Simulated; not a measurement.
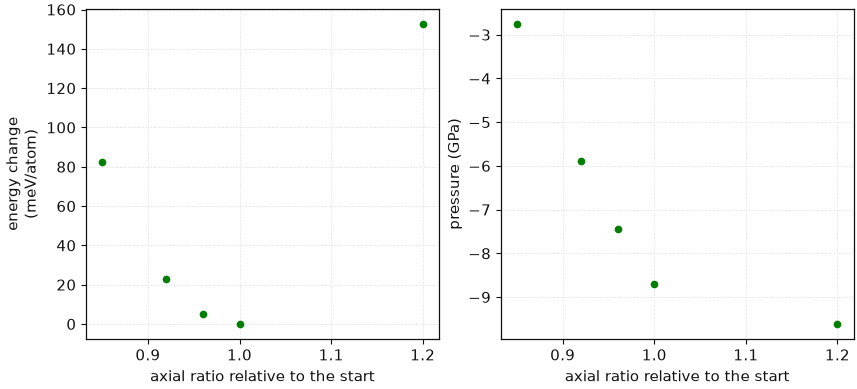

Plotted: energy change and pressure against relative axial ratio for TaRu, space group Cmmm (No. 65).

Structure:
```yaml
crystal:
  lattice:
    - [1.65412, -2.34161, 0.00000]
    - [1.65412, 2.34161, 0.00000]
    - [0.00000, 0.00000, 4.16242]
  atoms:
    - { symbol: Ta, position: [0.50000, 0.50000, 0.50000] }
    - { symbol: Ru, position: [0.00000, 0.00000, 0.00000] }
```

Method: deformation of a crystal at fixed volume, lengths along the axis scaled against those across it, fractional coordinates fixed, by plane-wave density functional theory with PAW datasets, free energies less that of the undisturbed cell, pressure positive in compression; scalar-relativistic. Level: PBEsol, no spin polarisation.

- wave cutoff: 420 eV
- k mesh: 20×20×12
- occupations: Gaussian
- smearing width: 0.15 eV
- k shift: (0, 0, 0) (mesh steps)
- start: as given
- path: axial
- axis direction: (0, 0, 1) (Cartesian unit vector)

The points at relative axial ratio 1.05 and 1.10 are left out of the plot. What values does the calculation give there?

```tsv
axial ratio relative to the start	energy change (meV/atom)	pressure (GPa)
1.05	11	-9.828
1.10	39	-10.396
```

Caveats: reference crystal is not relaxed; the atomic fractions, and in a volume scan the shape, are frozen while scaling, which makes layered, chain and framework solids too stiff.

Run times: 7 of the runs behind this (PBEsol single point; inputs of 2 atoms) needed 34 to 52 s of wall time each (median 37 s), on one thread of Intel Xeon at 2.5 GHz (Skylake/Cascade Lake). Launch command: `dft run input.yaml --threads 1 --pin off --max-ram 2560MiB --backend cpu --events-out ev --progress --plain --runs-dir out`. The hosts were shared with other jobs. The program was a development build.
